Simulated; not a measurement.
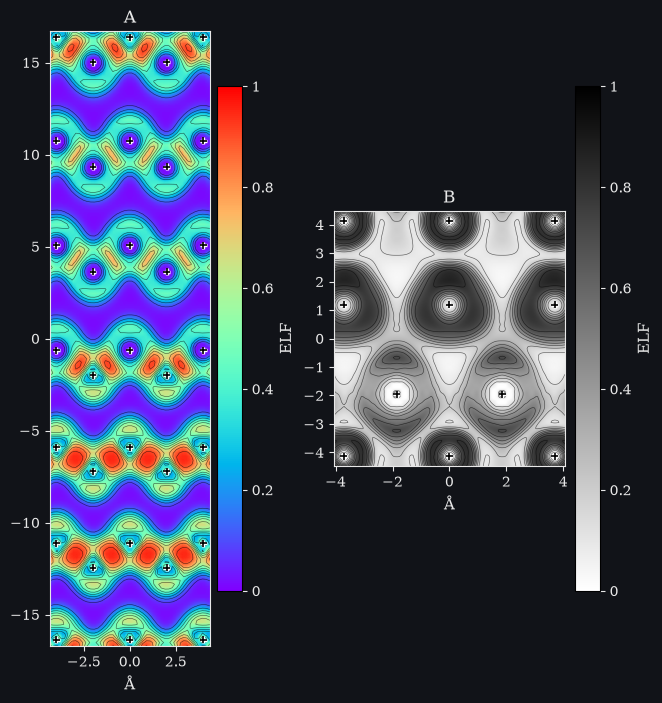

The electron localisation function of 2 systems, each on a plane through atoms (crosses mark nuclei in the plane).

Level of theory: DFT PBEsol, scalar-relativistic, plane waves, PAW.

System 1: ZrGeSe, the (010) plane of the conventional cell. Space group P4/nmm.

```
CELL_PARAMETERS angstrom
3.70600 0.00000 0.00000
0.00000 3.70600 0.00000
0.00000 0.00000 8.27100
ATOMIC_POSITIONS crystal
Zr 0.00000 0.50000 0.26326
Zr 0.50000 0.00000 0.73674
Ge 0.00000 0.00000 0.00000
Ge 0.50000 0.50000 0.00000
Se 0.00000 0.50000 0.62028
Se 0.50000 0.00000 0.37972
```

System 2: SiGe (interface cell), the (100) plane of the calculation cell. 

```xyz
24
Lattice="4.0008 0.0000 0.0000 0.0000 4.0008 0.0000 0.0000 0.0000 32.7349" Properties=species:S:1:pos:R:3 pbc="T T T"
Si    0.0000    0.0000    0.0098
Si    2.0004    0.0000    1.3150
Si    2.0004    2.0004    2.6253
Si    0.0000    2.0004    3.9334
Si    0.0000    0.0000    5.2405
Si    2.0004    0.0000    6.5470
Si    2.0004    2.0004    7.8538
Si    0.0000    2.0004    9.1602
Si    0.0000    0.0000   10.4673
Si    2.0004    0.0000   11.7757
Si    2.0004    2.0004   13.0855
Si    0.0000    2.0004   14.3912
Ge    0.0000    0.0000   15.7514
Ge    2.0004    0.0000   17.1754
Ge    2.0004    2.0004   18.5938
Ge    0.0000    2.0004   20.0148
Ge    0.0000    0.0000   21.4358
Ge    2.0004    0.0000   22.8578
Ge    2.0004    2.0004   24.2788
Ge    0.0000    2.0004   25.7005
Ge    0.0000    0.0000   27.1212
Ge    2.0004    0.0000   28.5419
Ge    2.0004    2.0004   29.9606
Ge    0.0000    2.0004   31.3843
```

Question: Match each panel to its system.

Answer: Panel A is system 2, SiGe: the plane holds Si and Ge. Si–Si (2.39 Å): the ELF peaks at about 0.95 between the atoms: localised, covalent bonding. Panel B is system 1, ZrGeSe: the plane holds Zr, Ge and Se. Zr–Ge (2.86 Å): the ELF peaks at about 0.60 in the valence shell of Ge, 1.2 Å from its nucleus, and is about 0.40 at the midpoint.

Wall-clock times: PBEsol relaxation (6 atoms), 31 s on 8 threads of Arm Neoverse V1; PBEsol cell relaxation (24 atoms), 4.3 min on 4 threads of Arm Neoverse V2. Launch command of the longer: `dft run input.yaml --threads 4 --pin off --max-ram 11264MiB --backend cpu --events-out ev --progress --plain --runs-dir out`. The times give a sense of scale, and aren't a controlled comparison. The hosts were shared, and the program was a development build.
